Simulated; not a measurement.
# C: molecular dynamics (part 2 of 2)

C (P6₃/mmc, 16 atoms in the cell); DFT PBE, scalar-relativistic, plane waves, PAW; cutoff 420 eV, 2×2×2 k-mesh, Fermi–Dirac smearing of 0.1034 eV. The structure derives from an entry of the Crystallography Open Database. The run did not end well. It belongs to a series of runs on one base structure; here: dynamics (npt_langevin) at 1200 K, volume × 1.04.

Geometry of the input (Å; fractional positions):
```
-1.2776  2.2129  -4.1728
-1.2776  2.2129  4.1728
5.1106  -0.0000  0.0000
C  0.3021  0.3646  0.1667
C  0.8021  0.8646  0.1667
C  0.3021  0.3646  0.6667
C  0.8021  0.8646  0.6667
C  0.8854  0.4479  0.3333
C  0.3854  0.9479  0.3333
C  0.8854  0.4479  0.8333
C  0.3854  0.9479  0.8333
C  0.1146  0.5521  0.1667
C  0.6146  0.0521  0.1667
C  0.1146  0.5521  0.6667
C  0.6146  0.0521  0.6667
C  0.6979  0.6354  0.3333
C  0.1979  0.1354  0.3333
C  0.6979  0.6354  0.8333
C  0.1979  0.1354  0.8333
```

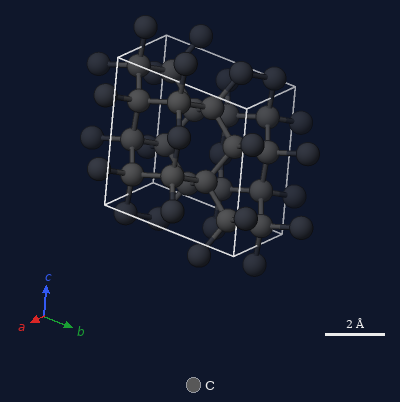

Fig. 1: The input geometry (ball-and-stick view of the cell of the calculation, seen slightly off an axis; neighbours outside the cell are drawn fainter).

### What the program printed, continued
```
md step    41: t =    82.00 fs  T =   912.6 K  F+E_penalty+E_count = -4010.76466982 eV  E_kin = 1.887474 eV  conserved = -4004.86396173 eV  P_inst = 16.6497 GPa  V = 89.1428 Å³  selection 1  (5 SCF iters)
SCF 43 converged in 5 iterations: F = -4010.766469 eV  dr2 = 8.13e-8
md step    42: t =    84.00 fs  T =   817.2 K  F+E_penalty+E_count = -4010.76646916 eV  E_kin = 1.690076 eV  conserved = -4004.85140238 eV  P_inst = 16.9828 GPa  V = 89.1132 Å³  selection 1  (5 SCF iters)
SCF 44 converged in 6 iterations: F = -4010.734499 eV  dr2 = 9.12e-9
md step    43: t =    86.00 fs  T =   818.6 K  F+E_penalty+E_count = -4010.73449925 eV  E_kin = 1.693030 eV  conserved = -4004.84128043 eV  P_inst = 17.5358 GPa  V = 89.0928 Å³  selection 1  (6 SCF iters)
SCF 45 converged in 6 iterations: F = -4010.861916 eV  dr2 = 6.40e-9
md step    44: t =    88.00 fs  T =   880.7 K  F+E_penalty+E_count = -4010.86191609 eV  E_kin = 1.821488 eV  conserved = -4004.84789502 eV  P_inst = 17.5850 GPa  V = 89.0870 Å³  selection 1  (6 SCF iters)
SCF 46 converged in 5 iterations: F = -4011.118345 eV  dr2 = 4.15e-8
md step    45: t =    90.00 fs  T =  1056.7 K  F+E_penalty+E_count = -4011.11834474 eV  E_kin = 2.185370 eV  conserved = -4004.86119304 eV  P_inst = 17.1989 GPa  V = 89.1310 Å³  selection 1  (5 SCF iters)
SCF 47 converged in 5 iterations: F = -4011.368355 eV  dr2 = 9.14e-8
md step    46: t =    92.00 fs  T =  1148.4 K  F+E_penalty+E_count = -4011.36835491 eV  E_kin = 2.374984 eV  conserved = -4004.87558601 eV  P_inst = 16.1695 GPa  V = 89.2361 Å³  selection 1  (5 SCF iters)
SCF 48 converged in 5 iterations: F = -4011.430168 eV  dr2 = 7.18e-8
md step    47: t =    94.00 fs  T =  1153.0 K  F+E_penalty+E_count = -4011.43016762 eV  E_kin = 2.384671 eV  conserved = -4004.87591492 eV  P_inst = 15.3579 GPa  V = 89.3364 Å³  selection 1  (5 SCF iters)
SCF 49 converged in 6 iterations: F = -4011.218809 eV  dr2 = 5.66e-9
md step    48: t =    96.00 fs  T =  1045.1 K  F+E_penalty+E_count = -4011.21880906 eV  E_kin = 2.161388 eV  conserved = -4004.87030790 eV  P_inst = 15.2900 GPa  V = 89.3518 Å³  selection 1  (6 SCF iters)
SCF 50 converged in 5 iterations: F = -4010.800934 eV  dr2 = 4.80e-8
md step    49: t =    98.00 fs  T =   854.2 K  F+E_penalty+E_count = -4010.80093445 eV  E_kin = 1.766602 eV  conserved = -4004.85175105 eV  P_inst = 15.7017 GPa  V = 89.3029 Å³  selection 1  (5 SCF iters)
SCF 51 converged in 6 iterations: F = -4010.422737 eV  dr2 = 6.05e-8
md step    50: t =   100.00 fs  T =   629.8 K  F+E_penalty+E_count = -4010.42273693 eV  E_kin = 1.302477 eV  conserved = -4004.83671166 eV  P_inst = 16.0917 GPa  V = 89.2285 Å³  selection 1  (6 SCF iters)
SCF 52 converged in 5 iterations: F = -4010.244910 eV  dr2 = 5.82e-8
md step    51: t =   102.00 fs  T =   548.4 K  F+E_penalty+E_count = -4010.24491005 eV  E_kin = 1.134107 eV  conserved = -4004.82438914 eV  P_inst = 16.5441 GPa  V = 89.1194 Å³  selection 1  (5 SCF iters)
SCF 53 converged in 6 iterations: F = -4010.474111 eV  dr2 = 4.71e-9
md step    52: t =   104.00 fs  T =   670.0 K  F+E_penalty+E_count = -4010.47411112 eV  E_kin = 1.385709 eV  conserved = -4004.83397777 eV  P_inst = 16.6319 GPa  V = 89.0182 Å³  selection 1  (6 SCF iters)
SCF 54 converged in 5 iterations: F = -4010.995073 eV  dr2 = 7.60e-8
md step    53: t =   106.00 fs  T =  1067.5 K  F+E_penalty+E_count = -4010.99507276 eV  E_kin = 2.207682 eV  conserved = -4004.86934656 eV  P_inst = 17.1778 GPa  V = 88.9064 Å³  selection 1  (5 SCF iters)
SCF 55 converged in 5 iterations: F = -4011.349850 eV  dr2 = 6.98e-8
md step    54: t =   108.00 fs  T =  1415.4 K  F+E_penalty+E_count = -4011.34985042 eV  E_kin = 2.927242 eV  conserved = -4004.89213333 eV  P_inst = 18.6913 GPa  V = 88.7341 Å³  selection 1  (5 SCF iters)
SCF 56 converged in 6 iterations: F = -4011.343345 eV  dr2 = 8.36e-9
md step    55: t =   110.00 fs  T =  1453.2 K  F+E_penalty+E_count = -4011.34334525 eV  E_kin = 3.005422 eV  conserved = -4004.88334694 eV  P_inst = 20.5052 GPa  V = 88.5632 Å³  selection 1  (6 SCF iters)
SCF 57 converged in 6 iterations: F = -4011.082157 eV  dr2 = 5.67e-9
md step    56: t =   112.00 fs  T =  1290.9 K  F+E_penalty+E_count = -4011.08215667 eV  E_kin = 2.669884 eV  conserved = -4004.85870904 eV  P_inst = 21.9557 GPa  V = 88.4246 Å³  selection 1  (6 SCF iters)
SCF 58 converged in 6 iterations: F = -4010.798783 eV  dr2 = 1.25e-8
md step    57: t =   114.00 fs  T =  1401.9 K  F+E_penalty+E_count = -4010.79878345 eV  E_kin = 2.899455 eV  conserved = -4004.86160738 eV  P_inst = 23.3582 GPa  V = 88.3233 Å³  selection 1  (6 SCF iters)
SCF 59 converged in 5 iterations: F = -4010.603445 eV  dr2 = 9.41e-8
md step    58: t =   116.00 fs  T =  1185.6 K  F+E_penalty+E_count = -4010.60344471 eV  E_kin = 2.452092 eV  conserved = -4004.86254669 eV  P_inst = 22.9148 GPa  V = 88.2798 Å³  selection 1  (5 SCF iters)
SCF 60 converged in 6 iterations: F = -4010.509445 eV  dr2 = 7.70e-9
md step    59: t =   118.00 fs  T =  1067.7 K  F+E_penalty+E_count = -4010.50944545 eV  E_kin = 2.208138 eV  conserved = -4004.86194452 eV  P_inst = 21.9691 GPa  V = 88.2692 Å³  selection 1  (6 SCF iters)
SCF 61 converged in 6 iterations: F = -4010.397672 eV  dr2 = 6.71e-8
md step    60: t =   120.00 fs  T =   979.5 K  F+E_penalty+E_count = -4010.39767165 eV  E_kin = 2.025791 eV  conserved = -4004.85796106 eV  P_inst = 21.0300 GPa  V = 88.2883 Å³  selection 1  (6 SCF iters)
SCF 62 converged in 5 iterations: F = -4010.202781 eV  dr2 = 6.97e-8
md step    61: t =   122.00 fs  T =   869.6 K  F+E_penalty+E_count = -4010.20278104 eV  E_kin = 1.798483 eV  conserved = -4004.84639558 eV  P_inst = 20.5797 GPa  V = 88.3349 Å³  selection 1  (5 SCF iters)
SCF 63 converged in 6 iterations: F = -4010.049716 eV  dr2 = 7.36e-9
md step    62: t =   124.00 fs  T =   798.5 K  F+E_penalty+E_count = -4010.04971622 eV  E_kin = 1.651513 eV  conserved = -4004.84509558 eV  P_inst = 20.6679 GPa  V = 88.3874 Å³  selection 1  (6 SCF iters)
SCF 64 converged in 6 iterations: F = -4010.125987 eV  dr2 = 7.75e-9
md step    63: t =   126.00 fs  T =   853.8 K  F+E_penalty+E_count = -4010.12598724 eV  E_kin = 1.765792 eV  conserved = -4004.85287307 eV  P_inst = 20.8605 GPa  V = 88.4391 Å³  selection 1  (6 SCF iters)
SCF 65 converged in 5 iterations: F = -4010.405349 eV  dr2 = 8.99e-8
md step    64: t =   128.00 fs  T =  1035.4 K  F+E_penalty+E_count = -4010.40534917 eV  E_kin = 2.141426 eV  conserved = -4004.86263103 eV  P_inst = 20.8670 GPa  V = 88.5070 Å³  selection 1  (5 SCF iters)
SCF 66 converged in 6 iterations: F = -4010.677212 eV  dr2 = 5.03e-9
md step    65: t =   130.00 fs  T =  1168.0 K  F+E_penalty+E_count = -4010.67721226 eV  E_kin = 2.415661 eV  conserved = -4004.87060383 eV  P_inst = 20.6281 GPa  V = 88.5784 Å³  selection 1  (6 SCF iters)
SCF 67 converged in 6 iterations: F = -4010.799918 eV  dr2 = 8.87e-9
md step    66: t =   132.00 fs  T =  1051.5 K  F+E_penalty+E_count = -4010.79991765 eV  E_kin = 2.174589 eV  conserved = -4004.85516227 eV  P_inst = 20.1139 GPa  V = 88.6474 Å³  selection 1  (6 SCF iters)
SCF 68 converged in 6 iterations: F = -4010.875977 eV  dr2 = 7.66e-9
md step    67: t =   134.00 fs  T =  1299.6 K  F+E_penalty+E_count = -4010.87597662 eV  E_kin = 2.687693 eV  conserved = -4004.86229471 eV  P_inst = 20.7986 GPa  V = 88.7050 Å³  selection 1  (6 SCF iters)
SCF 69 converged in 6 iterations: F = -4010.909743 eV  dr2 = 6.09e-9
md step    68: t =   136.00 fs  T =  1288.8 K  F+E_penalty+E_count = -4010.90974265 eV  E_kin = 2.665373 eV  conserved = -4004.86118343 eV  P_inst = 20.6926 GPa  V = 88.7586 Å³  selection 1  (6 SCF iters)
SCF 70 converged in 6 iterations: F = -4010.896437 eV  dr2 = 1.11e-8
md step    69: t =   138.00 fs  T =  1312.7 K  F+E_penalty+E_count = -4010.89643687 eV  E_kin = 2.714806 eV  conserved = -4004.86882845 eV  P_inst = 20.3759 GPa  V = 88.8294 Å³  selection 1  (6 SCF iters)
SCF 71 converged in 6 iterations: F = -4010.791453 eV  dr2 = 8.78e-8
md step    70: t =   140.00 fs  T =  1221.6 K  F+E_penalty+E_count = -4010.79145347 eV  E_kin = 2.526490 eV  conserved = -4004.87242009 eV  P_inst = 19.7968 GPa  V = 88.8922 Å³  selection 1  (6 SCF iters)
SCF 72 converged in 6 iterations: F = -4010.536226 eV  dr2 = 1.99e-8
md step    71: t =   142.00 fs  T =  1141.6 K  F+E_penalty+E_count = -4010.53622624 eV  E_kin = 2.360950 eV  conserved = -4004.87077589 eV  P_inst = 19.4305 GPa  V = 88.9300 Å³  selection 1  (6 SCF iters)
SCF 73 converged in 5 iterations: F = -4010.178522 eV  dr2 = 9.31e-8
md step    72: t =   144.00 fs  T =   941.0 K  F+E_penalty+E_count = -4010.17852158 eV  E_kin = 1.946153 eV  conserved = -4004.85809778 eV  P_inst = 18.8854 GPa  V = 88.9372 Å³  selection 1  (5 SCF iters)
SCF 74 converged in 6 iterations: F = -4009.883548 eV  dr2 = 1.10e-8
md step    73: t =   146.00 fs  T =   766.9 K  F+E_penalty+E_count = -4009.88354752 eV  E_kin = 1.586064 eV  conserved = -4004.85156118 eV  P_inst = 18.3777 GPa  V = 88.9102 Å³  selection 1  (6 SCF iters)
SCF 75 converged in 5 iterations: F = -4009.790550 eV  dr2 = 7.61e-8
md step    74: t =   148.00 fs  T =   679.1 K  F+E_penalty+E_count = -4009.79055018 eV  E_kin = 1.404567 eV  conserved = -4004.85002149 eV  P_inst = 18.2472 GPa  V = 88.8477 Å³  selection 1  (5 SCF iters)
SCF 76 converged in 5 iterations: F = -4009.876616 eV  dr2 = 8.38e-8
md step    75: t =   150.00 fs  T =   788.1 K  F+E_penalty+E_count = -4009.87661620 eV  E_kin = 1.630001 eV  conserved = -4004.85440681 eV  P_inst = 18.9350 GPa  V = 88.7681 Å³  selection 1  (5 SCF iters)
SCF 77 converged in 5 iterations: F = -4010.056705 eV  dr2 = 8.33e-8
md step    76: t =   152.00 fs  T =   816.4 K  F+E_penalty+E_count = -4010.05670456 eV  E_kin = 1.688493 eV  conserved = -4004.84310959 eV  P_inst = 19.8863 GPa  V = 88.6688 Å³  selection 1  (5 SCF iters)
SCF 78 converged in 5 iterations: F = -4010.431611 eV  dr2 = 5.95e-8
md step    77: t =   154.00 fs  T =   979.2 K  F+E_penalty+E_count = -4010.43161139 eV  E_kin = 2.025132 eV  conserved = -4004.85122472 eV  P_inst = 20.8274 GPa  V = 88.5781 Å³  selection 1  (5 SCF iters)
SCF 79 converged in 6 iterations: F = -4010.937152 eV  dr2 = 1.21e-8
md step    78: t =   156.00 fs  T =  1185.0 K  F+E_penalty+E_count = -4010.93715156 eV  E_kin = 2.450771 eV  conserved = -4004.87217046 eV  P_inst = 21.1755 GPa  V = 88.5151 Å³  selection 1  (6 SCF iters)
SCF 80 converged in 5 iterations: F = -4011.290160 eV  dr2 = 6.91e-8
md step    79: t =   158.00 fs  T =  1309.6 K  F+E_penalty+E_count = -4011.29016031 eV  E_kin = 2.708475 eV  conserved = -4004.88554567 eV  P_inst = 21.5056 GPa  V = 88.4433 Å³  selection 1  (5 SCF iters)
SCF 81 converged in 7 iterations: F = -4011.292375 eV  dr2 = 4.38e-9
md step    80: t =   160.00 fs  T =  1217.9 K  F+E_penalty+E_count = -4011.29237548 eV  E_kin = 2.518824 eV  conserved = -4004.86683355 eV  P_inst = 21.9939 GPa  V = 88.3580 Å³  selection 1  (7 SCF iters)
SCF 82 converged in 5 iterations: F = -4011.079604 eV  dr2 = 6.61e-8
md step    81: t =   162.00 fs  T =  1177.4 K  F+E_penalty+E_count = -4011.07960402 eV  E_kin = 2.434970 eV  conserved = -4004.86366886 eV  P_inst = 22.7913 GPa  V = 88.2711 Å³  selection 1  (5 SCF iters)
SCF 83 converged in 5 iterations: F = -4010.827464 eV  dr2 = 4.40e-8
md step    82: t =   164.00 fs  T =  1015.0 K  F+E_penalty+E_count = -4010.82746375 eV  E_kin = 2.099249 eV  conserved = -4004.86400761 eV  P_inst = 22.8464 GPa  V = 88.2106 Å³  selection 1  (5 SCF iters)
Crystal: 16 atoms, lattice volume = 88.179 Å³
SCF iter   1: F=—  HF=-4010.644192 eV  |F-HF|=—  |Δ(HF+E_count)|=         —  Δρ=3.26e-3  dr2=5.73e-3  ethr=7.94e-5  ⟨swp⟩=4.5  Hψ=552  notcnv=0  defer=38
preconditioner: auto → Resta (q_TF=auto, 2.586 Å⁻¹)  ε∞=4.4  [insulator: Δε(μ)=4.980 eV  Ē_g=17.080 eV  σ=0.103 eV  W_gap=1.00  n_scr=18 (ndim 8)  ℏωp=31.6 eV  f_vac=0.000  D(μ)=0.00/eV (n_scr^D=0)  ε∞_Penn≈4.4]
SCF iter   2: F=—  HF=-4010.642585 eV  |F-HF|=—  |Δ(HF+E_count)|=   1.61e-3  Δρ=1.62e-3  dr2=1.18e-3  ethr=8.96e-6  ⟨swp⟩=2.0  Hψ=296  notcnv=0  defer=38
SCF iter   3: F=—  HF=-4010.642266 eV  |F-HF|=—  |Δ(HF+E_count)|=   3.18e-4  Δρ=2.09e-4  dr2=1.89e-5  ethr=1.84e-6  ⟨swp⟩=2.2  Hψ=255  notcnv=0  defer=38
SCF iter   4: F=—  HF=-4010.642265 eV  |F-HF|=—  |Δ(HF+E_count)|=   1.06e-6  Δρ=4.75e-5  dr2=1.33e-6  ethr=2.96e-8  ⟨swp⟩=2.0  Hψ=276  notcnv=0  defer=38
SCF iter   5: F=—  HF=-4010.642265 eV  |F-HF|=—  |Δ(HF+E_count)|=   8.02e-8  Δρ=1.49e-5  dr2=1.35e-7  ethr=1.56e-10  ⟨swp⟩=5.0  Hψ=610  notcnv=0
SCF iter   6: F=-4010.642265 eV  HF=-4010.642265 eV  |F-HF|=6.19e-10  |Δ(HF+E_count)|=   4.86e-8  Δρ=3.42e-6  dr2=8.89e-9  ethr=1.56e-10  ⟨swp⟩=4.0  Hψ=526  notcnv=0
SCF 84 converged in 6 iterations: F = -4010.642265 eV  dr2 = 8.89e-9
  greatest PAW one-centre occupation: 0.666 electrons in one spin orbital (limit 2), on the C atom at site 9 (counted from 0), in its partial waves of l = 0
md step    83: t =   166.00 fs  T =   904.5 K  F+E_penalty+E_count = -4010.64226542 eV  E_kin = 1.870558 eV  conserved = -4004.86252692 eV  P_inst = 22.6764 GPa  V = 88.1794 Å³  selection 1  (6 SCF iters)
Crystal: 16 atoms, lattice volume = 88.147 Å³
SCF iter   1: F=—  HF=-4010.498311 eV  |F-HF|=—  |Δ(HF+E_count)|=         —  Δρ=2.98e-3  dr2=4.55e-3  ethr=8.96e-5  ⟨swp⟩=5.0  Hψ=559  notcnv=0  defer=33
preconditioner: auto → Resta (q_TF=auto, 2.587 Å⁻¹)  ε∞=4.4  [insulator: Δε(μ)=4.999 eV  Ē_g=17.069 eV  σ=0.103 eV  W_gap=1.00  n_scr=18 (ndim 8)  ℏωp=31.6 eV  f_vac=0.000  D(μ)=0.00/eV (n_scr^D=0)  ε∞_Penn≈4.4]
SCF iter   2: F=—  HF=-4010.497184 eV  |F-HF|=—  |Δ(HF+E_count)|=   1.13e-3  Δρ=1.49e-3  dr2=9.50e-4  ethr=7.11e-6  ⟨swp⟩=2.0  Hψ=293  notcnv=0  defer=33
SCF iter   3: F=—  HF=-4010.496958 eV  |F-HF|=—  |Δ(HF+E_count)|=   2.26e-4  Δρ=1.92e-4  dr2=1.73e-5  ethr=1.48e-6  ⟨swp⟩=2.8  Hψ=272  notcnv=0  defer=33
SCF iter   4: F=—  HF=-4010.496972 eV  |F-HF|=—  |Δ(HF+E_count)|=   1.42e-5  Δρ=4.52e-5  dr2=1.33e-6  ethr=2.71e-8  ⟨swp⟩=2.0  Hψ=255  notcnv=0  defer=33
Step cancelled. What follows is not a result of the run: it is the report of the last solve that finished, which converged after 6 SCF iterations.
Free energy (F): -4010.642265 eV
Harris-Foulkes:  -4010.642265 eV  (|F-HF|=6.19e-10)
Internal energy: -4010.642265 eV  (E = F + TS)
E sigma→0 (E₀):  -4010.642265 eV
Fermi energy:    15.265776 eV
--- Per-component energies (eV) ---
  E_band       = 298.850334
  E_kinetic    = 1493.256372
  E_local      = -980.751515  (includes V_loc(G=0)·N_el)
  E_nonlocal   = 431.295824
  E_hartree    = 218.540229
  E_xc         = -784.224932
  E_vxc        = -973.914319  (∫ρ·V_xc dr)
  E_paw        = -1588.808325  (= ΣΔE_a)
  E_vpaw       = -108.116476  (= ΣTr[D̂ρ^β])
  E_aug_tail   = 0.000089  (compensation charges beyond the density's cutoff)
  E_ewald      = -2799.950007
  E_smearing   = -0.000000  (= −TS)
  E_closure    = -0.000000  (closes the sum)
  Σ components = -4010.642265   (vs F -4010.642265, Δ=0.00e0)
--- Forces (eV/Å), atoms counted from 1 ---
  atom   1  C      1.27521624     0.10942438    -1.00222866
  atom   2  C      2.67341061    -0.17018127    -1.84944271
  atom   3  C     -2.11521319    -0.81117605     0.48976253
  atom   4  C     -2.02242105     1.80480383    -1.99369752
  atom   5  C      0.46667229     3.42963993     1.14371569
  atom   6  C      2.15699228    -1.87449403     2.61972928
  atom   7  C      0.22129099     1.51319921     3.69875728
  atom   8  C     -1.24899532    -3.53065194     0.10191971
  atom   9  C     -2.75364398     0.69016593     2.50530011
  atom  10  C      0.26638802    -1.44284948    -2.89677582
  atom  11  C      1.21360506     1.98854750     2.27946517
  atom  12  C      0.28070074    -0.61548083    -1.57154816
  atom  13  C     -0.95369926    -0.43638418    -1.78612774
  atom  14  C     -3.10005703     0.95213959    -4.73716265
  atom  15  C      2.12809676    -0.48903213     1.26640916
  atom  16  C      1.51167879    -1.11763519     1.73195286
  max |Σ_I F_I| component: 3.53e-5 eV/Å
--- Stress (GPa, compression-positive) ---
        8.697702      -1.894017      -0.870986
       -1.894018      12.483416       0.688491
       -0.870986       0.688491      40.050774
  P = ⅓ Tr σ = 20.4106 GPa (204.106 kbar)
--- Band table (eV) ---
  k-point 0: bands = ["-5.7010", "-5.4723", "-5.3250", "-4.8111", "-0.6279", "-0.0187", "0.3063", "0.3861", "1.1658", "1.4966", "2.0487", "2.4164", "3.9503", "4.0511", "4.7358", "5.1602", "6.5757", "6.7502", "6.9924", "7.5564", "7.8723", "8.0697", "8.6362", "8.9047", "9.5937", "9.7805", "9.9694", "10.1807", "10.2625", "10.7044", "10.8373", "11.0248", "19.5787", "19.9625", "20.5596", "20.9269", "21.1658", "21.4217", "21.7134", "21.7843", "22.0148", "22.1852", "22.4968", "22.9958", "23.5751", "23.8156", "24.2440", "24.4360"]
  k-point 1: bands = ["-6.9830", "-4.0491", "-3.9426", "-3.6632", "-3.2702", "-1.7625", "-1.0244", "-0.4470", "1.2030", "3.2217", "3.6119", "4.4335", "4.5767", "4.7967", "4.9336", "5.3245", "5.9241", "6.7561", "7.4049", "7.5494", "7.7180", "7.8924", "8.2162", "8.3368", "8.6259", "8.8935", "8.9886", "9.3680", "9.6582", "10.7496", "12.1494", "12.3391", "17.7210", "19.9552", "20.2557", "20.3798", "20.6493", "21.1954", "21.4674", "21.6740", "22.5714", "22.9613", "23.1397", "23.4518", "23.8392", "24.2512", "24.8082", "25.1336"]
  k-point 2: bands = ["-7.3059", "-4.4350", "-3.8246", "-2.9723", "-2.7077", "-0.9954", "-0.1702", "0.2323", "0.7463", "1.0526", "1.8938", "3.1557", "3.5942", "3.9066", "4.9164", "5.8719", "6.1051", "6.2144", "6.9473", "7.1206", "7.9926", "8.6100", "8.9760", "9.3194", "9.7103", "9.8872", "10.1466", "10.3633", "10.7468", "11.4307", "12.0652", "12.7435", "18.5480", "19.3258", "19.8094", "20.2464", "20.5744", "20.7023", "20.9368", "21.2125", "21.4126", "21.6806", "22.1103", "22.5367", "22.9201", "23.3797", "23.6499", "23.8849"]
  k-point 3: bands = ["-7.3116", "-4.3239", "-3.8900", "-3.0301", "-2.7550", "-0.9678", "-0.0425", "0.1202", "0.8669", "0.9179", "2.0198", "3.1752", "3.5553", "3.8749", "4.8530", "5.8001", "6.0495", "6.2690", "7.0050", "7.1241", "7.9640", "8.7116", "8.9790", "9.3808", "9.5376", "9.9944", "10.2092", "10.3245", "10.6855", "11.3762", "12.1567", "12.7310", "18.5513", "19.3225", "19.9588", "20.2389", "20.3670", "20.6896", "20.8415", "20.9546", "21.5769", "21.8339", "21.9462", "22.6322", "22.9449", "23.3321", "23.6288", "23.9333"]
End of that report.
Error: SIGTERM received: cancelled by the caller after 4 completed SCF iterations
```

### What the run reported

- outcome: stopped at the time limit
- mean temperature over the second half: 1031 K
- trajectory: 83 steps, 166 fs
- ensemble: npt_langevin
- temperature in the input: 1200.0 K
- time step: 2.0 fs
- space group of the start (tolerance 0.01 Å): P6₃/mmc (194)
- wall time: 2 min (CPU time 4.4 min)
- peak memory: 0.37 GiB

### Diagnosis

The run was cut off by its time limit, so the output is incomplete. The k-point mesh is coarse (a preliminary or cheap run), so energies and forces are approximate. The program warns: the SCF threshold is looser than advised for the printed stress.
